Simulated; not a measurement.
Rb2S (space group Fm-3m, No. 225): the geometry relaxed with DFT, HSE06, plane waves, PAW.

```
CELL_PARAMETERS angstrom
7.77597 0.00000 0.00000
0.00000 7.77597 0.00000
0.00000 0.00000 7.77597
ATOMIC_POSITIONS crystal
Rb 0.25000 0.75000 0.75000
Rb 0.25000 0.25000 0.75000
S 0.00000 0.00000 0.00000
Rb 0.25000 0.25000 0.25000
Rb 0.25000 0.75000 0.25000
S 0.00000 0.50000 0.50000
Rb 0.75000 0.75000 0.25000
Rb 0.75000 0.25000 0.25000
S 0.50000 0.00000 0.50000
Rb 0.75000 0.25000 0.75000
Rb 0.75000 0.75000 0.75000
S 0.50000 0.50000 0.00000
```

Bonds are taken as Rb–S below 3.8 Å; no other contact counts. Atoms with one bond or none are removed and atoms with two bonds are replaced by edges, until no such atom is left.

What net does this leave?

The result is a binodal (4,8)-connected, three-periodic net: Rb is a 4-connected node; S is an 8-connected node, in the ratio 2:1. It is the flu net, known from fluorite. It is a single net, without interpenetration.

```tsv
node	links	point symbol	coordination sequence
Rb	4	4⁶	4 22 24 82 64 182 124 322
S	8	4¹²·6¹²·8⁴	8 12 48 42 128 92 248 162
```

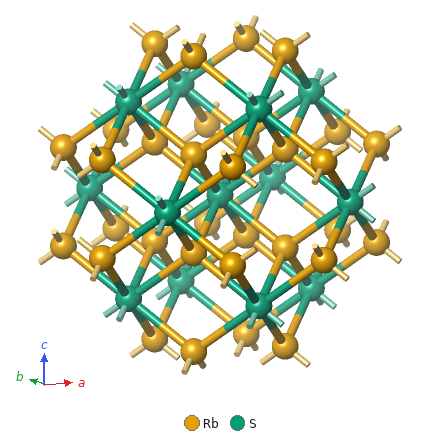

Nodes are coloured by element. Edges to nodes outside the piece are drawn as stubs.

Cost: the HSE06 relaxation behind this (3 atoms in its input) took 55 s on 2 threads of Intel Xeon Platinum 8259CL (Skylake/Cascade Lake). Command: `dft run input.yaml --threads 2 --pin off --max-ram 2211MiB --backend cpu --events-out ev --progress --plain --runs-dir out`. The host was shared with other jobs. The program was a development build.
